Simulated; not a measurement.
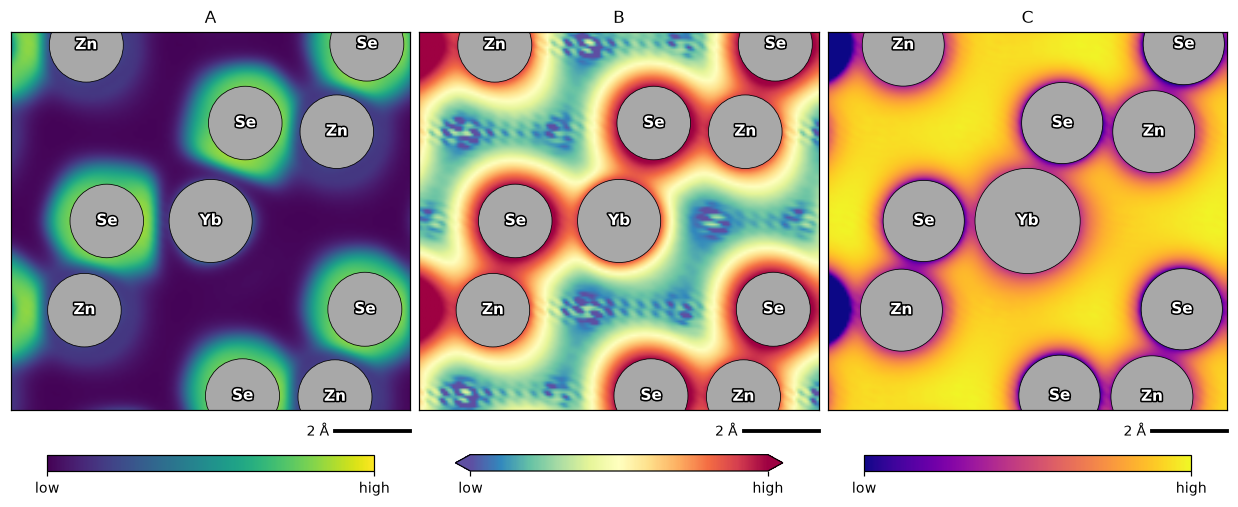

YbZn15Se16 (cell with a defect): 3 fields on the (11̄0) plane of the calculation cell, with unlabelled colour scales. Grey discs cover the atomic cores.

Computed without spin polarisation; Hubbard U of 6 eV on Yb f only.

Level of theory: DFT PBE+U, scalar-relativistic, plane waves, PAW.

```
Yb Zn Se
1.0
    -5.73176    5.73176   -5.73176
    -5.73176   -5.73176    5.73176
     5.73176    5.73176    5.73176
Yb Zn Se
1 15 16
Direct
  0.75000 0.75000 0.50000
  0.49616 0.00362 0.50000
  0.49616 0.75000 0.75362
  0.25000 0.25000 0.50000
  0.25746 0.00384 0.75384
  0.25000 0.75000 0.00000
  0.00362 0.49616 0.50000
  0.00384 0.25746 0.75384
  0.00384 0.00384 0.00746
  0.00362 0.75000 0.24616
  0.75000 0.49616 0.75362
  0.75000 0.25000 0.00000
  0.75000 0.00362 0.24616
  0.49638 0.49638 0.99254
  0.49638 0.24254 0.24638
  0.24254 0.49638 0.24638
  0.02847 0.02847 0.77847
  0.75000 0.24708 0.75107
  0.75000 0.00107 0.99708
  0.49893 0.49893 0.74600
  0.50400 0.25292 0.00292
  0.49893 0.99600 0.24893
  0.24708 0.75000 0.75107
  0.25292 0.50400 0.00292
  0.25292 0.25292 0.25400
  0.24708 0.00107 0.50000
  0.00107 0.75000 0.99708
  0.99600 0.49893 0.24893
  0.00107 0.24708 0.50000
  0.75000 0.75000 0.22153
  0.75000 0.47153 0.50000
  0.47153 0.75000 0.50000
```

> Match the panels to the quantities (electron localisation function, electrostatic potential energy of an electron and valence pseudo-density).

Panel A: electron localisation function. Panel B: valence pseudo-density. Panel C: electrostatic potential energy of an electron (low next to the atoms, rising into the space between them). From the grid: Zn–Se (2.46 Å): ρ is about 0.46 e/Å³ halfway; the ELF is about 0.60 at the midpoint. Yb–Se (2.76 Å): ρ is about 0.32 e/Å³ halfway; the ELF is about 0.35 at the midpoint.

The PBE+U relaxation behind this (32 atoms in its input) took 66 s on 8 threads of Arm Neoverse V2, with a peak memory of 2.5 GiB. Launch command: `dft run input.yaml --threads 8 --pin off --max-ram 16384MiB --backend cpu --events-out ev --progress --plain --runs-dir out`. The host was shared, and the program was a development build.
